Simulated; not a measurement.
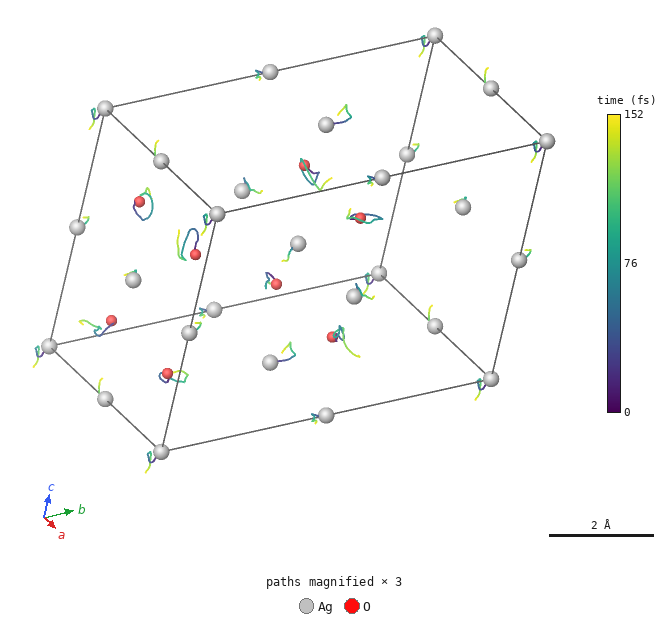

A Born-Oppenheimer molecular dynamics run of a 16-atom cell of AgO (set up in F-43m), 152 fs long. Lines trace each atom's path, coloured by time; spheres stand at the starting positions. The excursions are magnified 3 times. Seen slightly off an axis in the reduced simulation cell.

Level of theory: DFT PBEsol, scalar-relativistic, plane waves, PAW. Settings: plane-wave cutoff 420 eV; k-point mesh 2 × 2 × 2; Fermi-Dirac smearing 0.05 eV; Langevin thermostat (NVT); set temperature 200 K; time step 4 fs; friction 0.05 per fs.

What do the traces tell about the motion?

Root-mean-square distances from the starting positions over the second half, with the common drift of all atoms taken out: O 0.14 Å, Ag 0.13 Å. The run lasts only 152 fs, too short to tell vibration from diffusion. Over the second half the temperature averages 236 K (spread ±29 K). The potential energy still changes at the end, so equilibrium isn't shown. The potential energy in the second half lies on average 10.5 meV per atom above the first frame. The mean pressure there is 10.9 GPa. The time step of 4 fs is long for the fastest vibrations here (lightest element oxygen).

Limits of the set-up: the k-point mesh may be coarse for a cell with partly filled bands.

Cost: 4 min on 4 threads of Arm Neoverse N1, on a shared host, peak memory 0.93 GiB.
